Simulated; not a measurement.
System: EuZn₂Sb₂, space group P-3m1 (No. 164).

Structure:
```
CELL_PARAMETERS angstrom
4.55914 0.00000 0.00000
-2.27957 3.94833 0.00000
0.00000 0.00000 7.59151
ATOMIC_POSITIONS crystal
Eu 0.00000 0.00000 0.00000
Sb 0.66667 0.33333 0.73312
Sb 0.33333 0.66667 0.26688
Zn 0.66667 0.33333 0.36321
Zn 0.33333 0.66667 0.63679
```

Input of one of the runs behind the figure:
```
crystal:
  lattice:
    - [4.5591360159, 0.0, 0.0]
    - [-2.279568008, 3.9483276091, 0.0]
    - [0.0, 0.0, 7.591510148]
  atoms:
    - { symbol: Eu, position: [0.0, 0.0, 0.0] }
    - { symbol: Sb, position: [0.6666666667, 0.3333333333, 0.7331207626] }
    - { symbol: Sb, position: [0.3333333333, 0.6666666667, 0.2668792374] }
    - { symbol: Zn, position: [0.6666666667, 0.3333333333, 0.36321476] }
    - { symbol: Zn, position: [0.3333333333, 0.6666666667, 0.63678524] }
basis:
  ecutwfc: 420
  ecutrho_ratio: 4
kpoints:
  mp_grid: { grid: [6, 6, 4] }
hamiltonian:
  xc: pbe
  hubbard: { sites: [{ species: Eu, l: f, u_eff: 6.0 }] }
scf:
  occupations: { method: gaussian, width: 0.05 }
output:
  forces: true
  stress: true
  eigenvalues: true
  populations: true
  hubbard: { sites: [{ species: Eu, l: f }] }
```

Run as:
```bash
dft run input.yaml --threads 4 --pin off --max-ram 7168MiB --backend cpu --events-out ev --progress --plain --runs-dir out
```

Calculation: plane-wave density functional theory, PAW datasets, Gaussian smearing 0.05 eV: magnetic starts at the geometry given; energies counted from the first row's state on a like mesh; signs (u up, d down) over the magnetic atoms in order. Level: PBE+U, collinear spin. Hubbard U_eff: Eu 6 eV.

PAW set soft_2; wave cutoff 420 eV; k mesh of first row 6×6×4.

Key: 1 = ferromagnetic (signs u); 2 = no spin polarisation; 3 = small parallel starting moments (signs u).

Describe the result: the energy relative to the first start of each magnetic start.

Among these starts the lowest are no. 1 and no. 3, which are equal within what the calculation resolves; no. 2 is 1740 meV/atom higher.

```tsv
magnetic start	energy relative to the first start (meV/atom)	largest moment (μB)	pressure (GPa)
no. 1	0	6.94	-0.01
no. 2	1740	0.00	-1.78
no. 3	0	6.94	-0.01
```

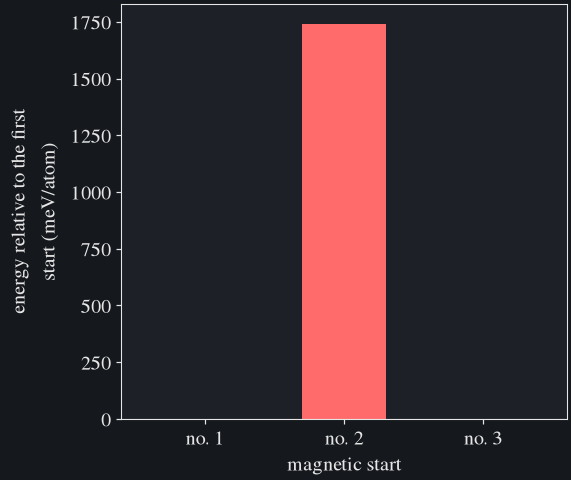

Wall times with 5 atoms in the input, where recorded: PBE+U single point (2 runs), 8.4 to 13 s each; PBE+U fixed-volume relaxation, 15 s. They ran on 4 threads of Arm Neoverse V1. This isn't a like-for-like benchmark. The hosts were shared, so the times are rough. The program was a development build.
